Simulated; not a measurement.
System: substitution (removed Si, added Co) in Si.

Starting cell:
```xyz
4
Lattice="3.8513 0.0000 0.0000 -1.9256 3.3353 0.0000 0.0000 0.0000 6.3650" Properties=species:S:1:pos:R:3 pbc="T T T"
Si    0.0000    2.2235    0.4004
Si    1.9257    1.1118    3.5829
Si    0.0000    2.2235    2.7821
Si    1.9257    1.1118    5.9646
```

Calculation: charge states of a point defect in a periodic supercell, each relaxed, energies over the elements' standard states with the Fermi level at the host's valence band top, point-charge and potential alignment terms added, no band filling term, levels over that top; plane waves with PAW datasets; energies extrapolated to zero smearing. Level: PBE, allowed.

```tsv
setting	value
host atoms in supercell	36
wave cutoff	420 eV
k mesh	2×2×2
occupations	Gaussian
smearing width	0.02 eV
k shift	(0.5, 0.5, 0.5) (mesh steps)
start displacement	0.05 Å
defect kind	substitution
removed element	Si
added element	Co
defect place	(0.3333, 0.6667, 0.0629) (fraction of the host cell vector)
host gap	0.451 eV
static dielectric xx yy zz	(12.62, 12.62, 13.71)
```

Predict the formation energy of each charge state against the Fermi level.

The stable charge changes at 0.05 eV (0/−1) above the valence band top. Of the charges run, the lowest is 0 at the valence band top, −1 at mid-gap and −1 at the conduction band bottom, 0.45 eV higher. With the Fermi level at mid-gap the formation energy is 1.3 eV against the elements' standard states.

| charge | formation energy with the Fermi level at the valence band top (eV) |
| --- | --- |
| +1 | 1.98 |
| 0 | 1.48 |
| −1 | 1.53 |

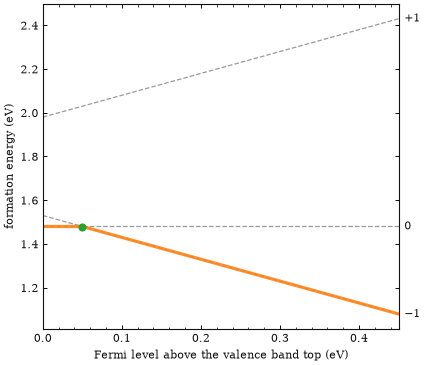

The thick line follows the lowest charge state; the axis spans the host's computed gap.

Note: a crossing between the sampled k points may be missed; charged cell in a neutralising background; coarse k mesh; potential alignment in doubt; random start near the defect, other minima possible; small supercell; starting moments lost.

Wall times with 36 atoms in the input: PBE single point, 6.1 s on 4 threads of AMD EPYC 7R43 (Zen 3); PBE relaxation (3 runs), 77 to 86 s each on 4 threads of Intel Xeon 6975P-C (Granite Rapids). Launch command: `dft run input.yaml --threads 4 --pin off --max-ram 10240MiB --backend cpu --events-out ev --progress --plain --runs-dir out`. Each time covers all that its run computed. The machines were shared, so the times are rough. The program was a development build.
